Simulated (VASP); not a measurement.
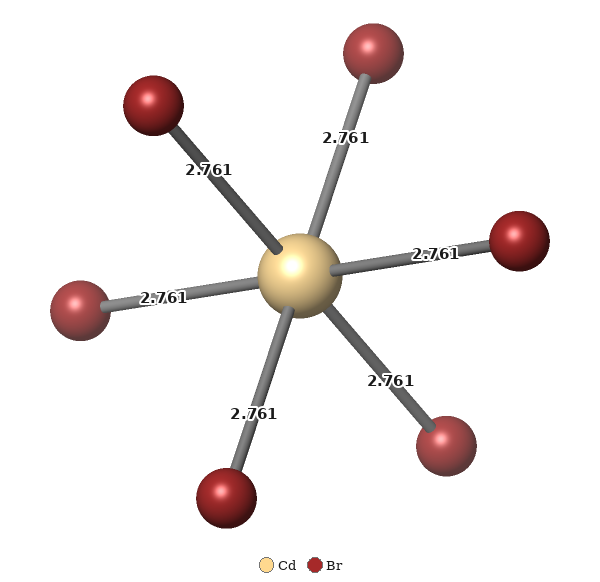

The surroundings of site Cd1 (at 0.000, 0.000, 0.000) in CdBr2 (R-3m, No. 166), with bond lengths in Å.

Origin of the cell: an entry of the Crystallography Open Database, as set up for an electronic-structure calculation.

```yaml
crystal:
  lattice:
    - [3.95000, 0.00000, 0.00000]
    - [-1.97500, 3.42080, 0.00000]
    - [0.00000, 0.00000, 18.67000]
  atoms:
    - { symbol: Cd, position: [0.00000, 0.00000, 0.00000] }
    - { symbol: Br, position: [0.66667, 0.33333, 0.08333] }
    - { symbol: Br, position: [0.00000, 0.00000, 0.25000] }
    - { symbol: Cd, position: [0.66667, 0.33333, 0.33333] }
    - { symbol: Br, position: [0.33333, 0.66667, 0.41667] }
    - { symbol: Br, position: [0.66667, 0.33333, 0.58333] }
    - { symbol: Cd, position: [0.33333, 0.66667, 0.66667] }
    - { symbol: Br, position: [0.00000, 0.00000, 0.75000] }
    - { symbol: Br, position: [0.33333, 0.66667, 0.91667] }
```

Bond valence s = exp((R0 − d)/b), R0 fitted to published crystal structures with b = 0.37 Å; R0 in Å: Cd2+–Br 2.347.

Calculate the bond-valence sum of Cd1 from the bonds drawn.

6 × 0.327 = 1.96 v.u., against a formal valence of 2: a close match.

And over the whole structure?

```json
{"site": "Cd1", "x, y, z": "0.000, 0.000, 0.000", "formal valence": "+2", "bond-valence sum": "1.97", "difference": "-0.03"}
{"site": "Br1", "x, y, z": "0.667, 0.333, 0.083", "formal valence": "−1", "bond-valence sum": "0.99", "difference": "-0.01"}
```

These sums include all anions within 5 Å. The global instability index (root mean square of the differences over all atoms) is 0.02 v.u.: little strain. The cell was not relaxed for this table, and a volume that is off by a few per cent shifts all sums together.

Time and hardware: the PBE single point behind this (3 atoms in its input) took 6.4 min of wall time on one MPI rank of AMD EPYC 7R13 (Zen 3). The command was `mpirun -np 1 vasp_std > vasp.out`. The host was shared with other jobs.
